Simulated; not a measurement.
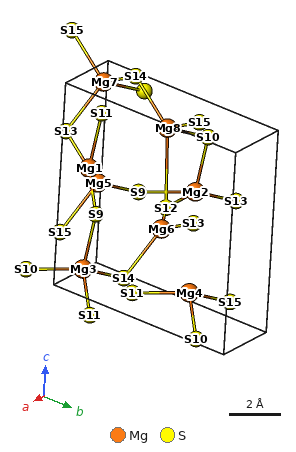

Starting structure of a defect cell of composition Mg$_{8}$S$_{7}$ (cell charge +2) (started half-way along a vacancy jump, in the symmetry of that start). Style: ball-and-stick. Shown: the cell of the calculation (origin shifted), slightly off an axis.

Computed with DFT PBEsol, scalar-relativistic, plane waves, PAW.

The input:
```yaml
crystal:
  lattice:
    - [4.0287906947, 0.0, -6.4151922106]
    - [4.0287906947, 0.0, 6.4151922106]
    - [-4.0287906947, -6.9780701763, 0.0]
  atoms:
    - { symbol: Mg, position: [0.9185351731, 0.4147981602, 0.3333333333] }
    - { symbol: Mg, position: [0.4185351731, 0.9147981602, 0.3333333333] }
    - { symbol: Mg, position: [0.9185351731, 0.4147981602, 0.8333333333] }
    - { symbol: Mg, position: [0.4185351731, 0.9147981602, 0.8333333333] }
    - { symbol: Mg, position: [0.3352018398, 0.3314648269, 0.1666666667] }
    - { symbol: Mg, position: [0.8352018398, 0.8314648269, 0.1666666667] }
    - { symbol: Mg, position: [0.3352018398, 0.3314648269, 0.6666666667] }
    - { symbol: Mg, position: [0.8352018398, 0.8314648269, 0.6666666667] }
    - { symbol: S, position: [0.1439653269, 0.5227013398, 0.1666666667] }
    - { symbol: S, position: [0.6439653269, 0.0227013398, 0.6666666667] }
    - { symbol: S, position: [0.1439653269, 0.5227013398, 0.6666666667] }
    - { symbol: S, position: [0.6856319936, 0.8143680064, 0.25] }
    - { symbol: S, position: [0.2272986602, 0.1060346731, 0.3333333333] }
    - { symbol: S, position: [0.7272986602, 0.6060346731, 0.8333333333] }
    - { symbol: S, position: [0.2272986602, 0.1060346731, 0.8333333333] }
total_charge: 2
basis:
  ecutwfc: 420
kpoints:
  mp_grid: { grid: [4, 4, 4] }
hamiltonian:
  xc: pbesol
scf:
  occupations: { method: gaussian, width: 0.05 }
output:
  forces: true
  stress: true
  eigenvalues: true
  write_density: true
  write_potential: true
  elf: true
  volumetric_format: npy
relax:
  adjacent_minimum: "off"
  f_tol: 0.02
  max_steps: 60
  escape_saddle: false
```

Run as
```bash
dft run input.yaml --threads 4 --pin off --max-ram 9216MiB --backend cpu --events-out ev --progress --plain --runs-dir out
```

**What does the optimiser find from here?**

After 14 accepted moves (15 points after the start) the energy has fallen by 14.832 eV per cell of the calculation. The largest force component goes from 33 to 0.019 eV/Å. The line search rejected the trial step at point 13 of the run, counted from 0. The largest move is that of S12, 1.58 Å roughly along [0 −3 1]. Largest moves by element: S 1.58 Å, Mg 0.71 Å. The cell doesn't change. Near-neighbour distances that change, for instance: Mg1–S12 4.221 → 2.404 Å, Mg2–S12 2.629 → 3.658 Å, Mg6–S12 1.440 → 2.412 Å, Mg6–S9 3.962 → 3.019 Å. New near contacts form: Mg1–S12 (4.22 → 2.40 Å), Mg5–S12 (3.19 → 2.46 Å). Near contacts open: Mg2–S12 (2.63 → 3.66 Å). Bond angles that change, for instance: Mg2–S13–Mg5 108.0° → 128.1°, Mg2–S13–Mg6 108.0° → 88.0°, Mg1–S11–Mg4 110.9° → 93.3°. Cost: 7.9 min on 4 threads of Arm Neoverse V1 (shared host), peak memory 1.3 GiB.

After the run, drawn alike:

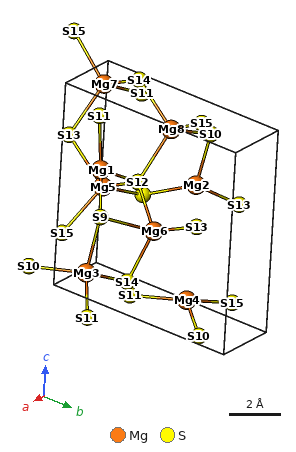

Limits of the set-up: the periodic images lie only 7.6 Å apart, so the values are limited by the cell's size; the cell is charged, on a uniform background, and energies carry no finite-size correction.
